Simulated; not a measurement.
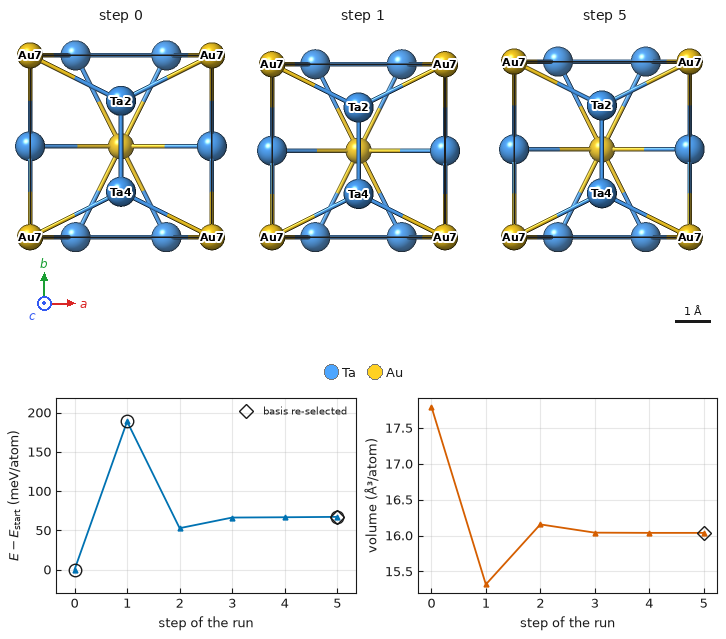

Frames of a relaxation of crystalline Ta3Au (set up in Pm-3n), marked on the history of the run. A ball-and-stick model of the cell of the calculation, seen along the c axis.

The start is a measured structure.

Theory: DFT, PAW plane waves, PBEsol.

Input
```yaml
crystal:
  lattice:
    - [5.221665, 0.0, 0.0]
    - [0.0, 5.221665, 0.0]
    - [0.0, 0.0, 5.221665]
  atoms:
    - { symbol: Ta, position: [0.25, 0.0, 0.5] }
    - { symbol: Ta, position: [0.5, 0.75, 0.0] }
    - { symbol: Ta, position: [0.75, 0.0, 0.5] }
    - { symbol: Ta, position: [0.5, 0.25, 0.0] }
    - { symbol: Ta, position: [0.0, 0.5, 0.75] }
    - { symbol: Ta, position: [0.0, 0.5, 0.25] }
    - { symbol: Au, position: [0.0, 0.0, 0.0] }
    - { symbol: Au, position: [0.5, 0.5, 0.5] }
  symmetry: { tolerance: 0.0003 }
kpoints:
  mp_grid: { grid: [7, 7, 7], shift: [0, 0, 0] }
magnetization:
  spin_polarized: false
scf:
  occupations: { method: fermi_dirac, width: 0.0137 }
  lower_state_search: "off"
hamiltonian:
  pseudopotentials: { kind: paw }
  xc: pbesol
basis:
  ecutwfc: 420
  fft_grid_basis: typed
relax:
  max_steps: 40
  cell: { p_target: 20.0 }
output:
  forces: true
  stress: true
  eigenvalues: true
  bader: true
  populations: true
  elf: true
  write_potential: true
  volumetric_format: npy
  dos:
    e_range: [-12, 8]
    de: 0.05
    projected: { site_lists: { Au: [Au], Ta: [Ta] } }
  write_density: true
checkpoint:
  read: saved_state
```

Command:
```bash
dft run input.yaml --threads 2 --pin off --max-ram 3584MiB --backend cpu --events-out ev --progress --plain --runs-dir out
```

Question: What happens along the run?

Answer: Over 4 accepted moves (5 points after the start) the energy rises by 67.2 meV per atom. With the target pressure of 20 GPa, the enthalpy E + pV changes by −152 meV per atom. All forces vanish by symmetry, so only the cell relaxes. Pressure: −5.47 GPa at the start and 19.98 GPa at the end. At 1 point the geometry stayed and the basis and grid were re-selected for the new cell (energy shift of 0.5 meV per atom at most each time). The atoms keep their places relative to the cell (all moves are under 0.005 Å). The drawn cell changes as follows: a = b = c 5.222 → 5.044 Å (−3.4 %); the volume changes by −9.9 %. Among the contacts that change: Ta1–Ta2 3.198 → 3.089 Å, Ta1–Au7 2.919 → 2.819 Å, Ta1–Ta3 2.611 → 2.522 Å. The space group stays Pm-3n (No. 223). Cost: 40 s on 2 threads of AMD EPYC 9R45 96-Core Processor (Zen 5), on a shared host, peak memory 0.61 GiB. From step 0 to 1: volume −13.9 %, energy +189 meV per atom. From step 1 to 5: volume +4.7 %, energy −122 meV per atom.

```
step  E − E(0), meV/atom  pressure, GPa  volume, Å³/atom                      note
   0                0.00          -5.47           17.797                          
   1              188.69          35.09           15.319                          
   2               52.79          17.82           16.156                          
   3               66.31          19.94           16.040                          
   4               66.69          20.00           16.037                          
   5               67.19          19.98           16.037  same geometry, new basis
```
